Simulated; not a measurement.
## Energy of SrAlGeH along a shift of atoms along one path

System: SrAlGeH (P3m1, 4 atoms in the cell).
Method: DFT PBE, scalar-relativistic, plane waves, PAW, no spin polarisation.

The 5 runs differ only in the geometry, by a shift of atoms along one path in a fixed cell. The shift s is measured from run 3: Ge3 moves along the Cartesian direction (0.00, 0.00, 1.00), and Sr1, Al2 and H4 with it in fixed proportion. The structure derives from a Materials Project entry.

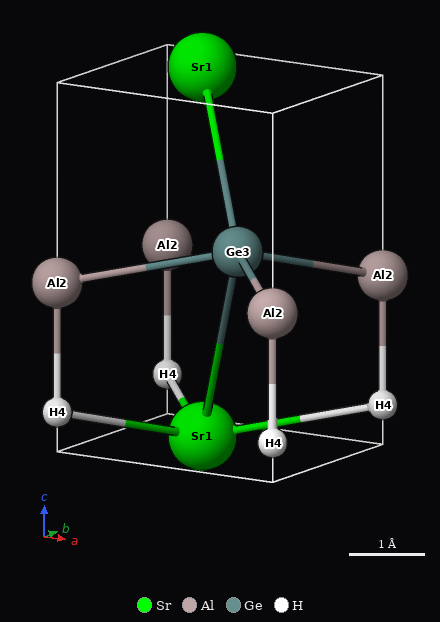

Figure 1. The structure of run 3 (ball-and-stick view of the cell of the calculation, seen slightly off an axis; atoms are numbered from 1 in the order of the input).

### Input of run 3
```yaml
crystal:
  lattice:
    - [4.4389590811, 0.0, 0.0]
    - [-2.2194795405, 3.8442513306, 0.0]
    - [0.0, 0.0, 4.9834088499]
  atoms:
    - { symbol: Sr, position: [0.3333333333, 0.6666666667, 0.001963116] }
    - { symbol: Al, position: [0.0, 0.0, 0.4578494639] }
    - { symbol: Ge, position: [0.6666666667, 0.3333333333, 0.5625038021] }
    - { symbol: H, position: [0.0, 0.0, 0.1068816181] }
basis:
  ecutwfc: 520.0
kpoints:
  mp_grid: { grid: [9, 9, 6] }
hamiltonian:
  xc: pbe
scf:
  occupations: { method: gaussian, width: 0.05 }
output:
  forces: true
  stress: true
  eigenvalues: true
```

Command:
```bash
dft run input.yaml --threads 1 --pin off --max-ram 2048MiB --backend cpu --events-out ev --progress --plain --runs-dir out
```

Run 2 differs from it as follows:
```diff
-    - { symbol: Sr, position: [0.3333333333, 0.6666666667, 0.001963116] }
-    - { symbol: Al, position: [0.0, 0.0, 0.4578494639] }
-    - { symbol: Ge, position: [0.6666666667, 0.3333333333, 0.5625038021] }
-    - { symbol: H, position: [0.0, 0.0, 0.1068816181] }
+    - { symbol: Sr, position: [0.3333333333, 0.6666666667, 0.026852778] }
+    - { symbol: Al, position: [0.0, 0.0, 0.4590305788] }
+    - { symbol: Ge, position: [0.6666666667, 0.3333333333, 0.532102925] }
+    - { symbol: H, position: [0.0, 0.0, 0.1022340232] }
```

### Results, with one run withheld

| run | shift s of Ge3 (Å) | free energy per atom, from the lowest run given (meV) | pressure (GPa) | gap on the mesh (eV) | force along the path (eV/Å) |
| --- | --- | --- | --- | --- | --- |
| 1 | −0.3030 | 56.72 | −3.18 | 0.77 | 1.452 |
| 2 | −0.1515 | ? | ? | ? | ? |
| 3 | 0.0000 | 0.00 | −3.98 | 0.56 | 0.012 |
| 4 | 0.1515 | 14.74 | −3.41 | 0.51 | −0.807 |
| 5 | 0.3030 | 63.22 | −2.20 | 0.80 | −1.795 |

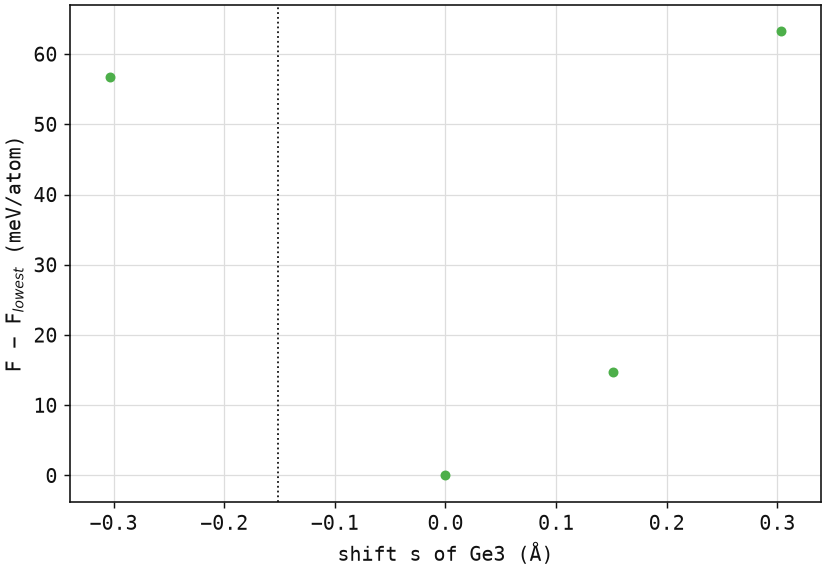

Figure 2. Free energy per atom of the runs given; the dotted line marks run 2.

Fit the runs given and predict run 2.

A quadratic polynomial in the coordinate, fitted to the 4 runs given, misses them by at most 1.09 meV per atom. With x = s − 0.0379, it reads F = 0.50204 + 59.901 x + 660.64 x² (meV per atom). At run 2 it gives 12.86 meV per atom, and the run itself gives 14.76. The slope of the fit gives a force −dF/ds of 0.761 eV/Å along the path (summed over the atoms that move), and the printed forces give 0.757 eV/Å. The fit has its minimum at s = −0.0074 Å. So low a polynomial doesn't follow these energies more closely. The gap on the mesh lies between 0.51 eV (run 4) and 0.80 eV (run 5); run 2 has 0.74 eV. These are gaps of this functional on this mesh, which can miss the band edges; they aren't the measured gap.

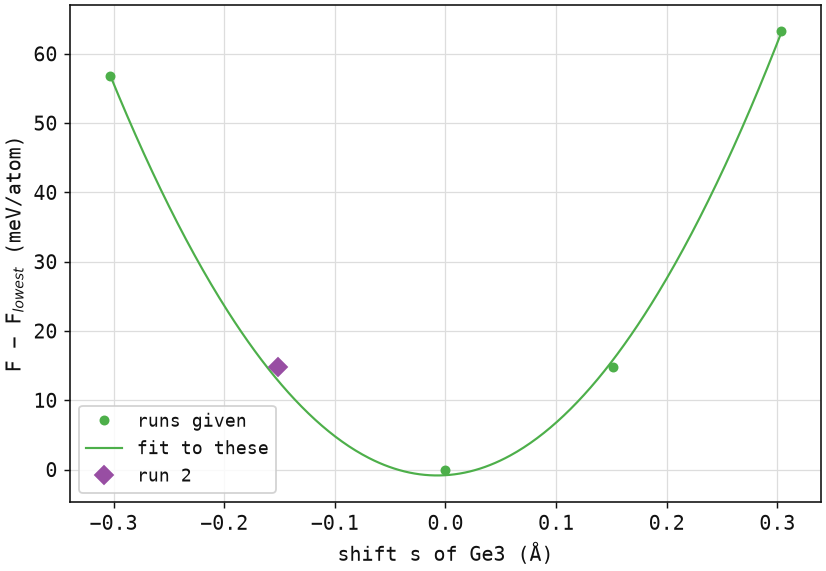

Figure 3. The fit and the withheld run.

### Output, shortened to warnings, some set-up lines, iterations and results (run 2)
```
Basis set: ecut = 520 eV, 2293 PW (Γ), exchange–correlation on 72×72×80 points (8 copies of the dense FFT grid, shifted against one another)
Symmetry: 6 space group operations
k-points: 62 of 486 (time reversal used)
Initial density: superposition of atomic densities (neutral atoms: chi_scale 0, normalization atom), corrected by the library's trained network
[...]
SCF iter   1: F=—  HF=-8394.437366 eV  |F-HF|=—  |Δ(HF+E_count)|=         —  Δρ=2.54e-3  dr2=9.09e-3  ethr=1.77e-3  ⟨swp⟩=7.6  Hψ=7058  notcnv=0
SCF iter   2: F=—  HF=-8394.436500 eV  |F-HF|=—  |Δ(HF+E_count)|=   8.67e-4  Δρ=1.42e-3  dr2=3.07e-3  ethr=3.25e-5  ⟨swp⟩=2.2  Hψ=2044  notcnv=0
SCF iter   3: F=—  HF=-8394.436039 eV  |F-HF|=—  |Δ(HF+E_count)|=   4.60e-4  Δρ=4.63e-4  dr2=2.40e-4  ethr=1.10e-5  ⟨swp⟩=2.1  Hψ=1859  notcnv=0
SCF iter   4: F=—  HF=-8394.435871 eV  |F-HF|=—  |Δ(HF+E_count)|=   1.68e-4  Δρ=1.62e-4  dr2=2.91e-5  ethr=8.58e-7  ⟨swp⟩=2.0  Hψ=1922  notcnv=0
SCF iter   5: F=—  HF=-8394.435877 eV  |F-HF|=—  |Δ(HF+E_count)|=   6.00e-6  Δρ=6.44e-5  dr2=5.46e-6  ethr=1.04e-7  ⟨swp⟩=2.0  Hψ=1205  notcnv=0
SCF iter   6: F=—  HF=-8394.435878 eV  |F-HF|=—  |Δ(HF+E_count)|=   1.22e-6  Δρ=1.25e-5  dr2=2.32e-7  ethr=1.95e-8  ⟨swp⟩=2.6  Hψ=1714  notcnv=0
SCF iter   7: F=-8394.435878 eV  HF=-8394.435878 eV  |F-HF|=1.28e-9  |Δ(HF+E_count)|=   9.55e-8  Δρ=2.39e-6  dr2=6.09e-9  ethr=3.57e-10  ⟨swp⟩=6.7  Hψ=5720  notcnv=0
SCF 1 converged in 7 iterations: F = -8394.435878 eV  dr2 = 6.09e-9
SCF converged after 7 iterations
Free energy (F): -8394.435878 eV
Harris-Foulkes:  -8394.435878 eV  (|F-HF|=1.28e-9)
Internal energy: -8394.435878 eV  (E = F + TS)
E sigma→0 (E₀):  -8394.435878 eV
Fermi energy:    6.924390 eV
--- Per-component energies (eV) ---
  E_band       = -261.748462
  E_kinetic    = 389.812924
  E_local      = -3387.126015  (includes V_loc(G=0)·N_el)
  E_nonlocal   = 631.330432
  E_hartree    = 1364.241813
  E_xc         = -296.395406
  E_vxc        = -265.688388  (∫ρ·V_xc dr)
  E_paw        = -5182.587180  (= ΣΔE_a)
  E_vpaw       = -358.562214  (= ΣTr[D̂ρ^β])
  E_aug_tail   = -0.000257  (compensation charges beyond the density's cutoff)
  E_ewald      = -1913.712189
  E_smearing   = -0.000000  (= −TS)
  E_closure    = 0.000000  (closes the sum)
  Σ components = -8394.435878   (vs F -8394.435878, Δ=0.00e0)
--- Forces (eV/Å), atoms counted from 1 ---
  atom   1  Sr     0.00000000     0.00000000    -0.45970035
  atom   2  Al    -0.00000000     0.00000000     0.03388850
  atom   3  Ge    -0.00000000    -0.00000000     0.37421852
  atom   4  H     -0.00000000    -0.00000000     0.05159522
  max |Σ_I F_I| component: 1.89e-6 eV/Å
--- Stress (GPa, compression-positive) ---
       -5.128071       0.000000       0.000000
        0.000000      -5.128071       0.000000
        0.000000       0.000000      -1.465610
  P = ⅓ Tr σ = -3.9073 GPa (-39.073 kbar)
```

Run times: 5 timed runs behind this (PBE single point; inputs of 4 atoms) took 14 s of wall time each, on one thread of Arm Neoverse V1. The hosts were shared, and the program was a development build.
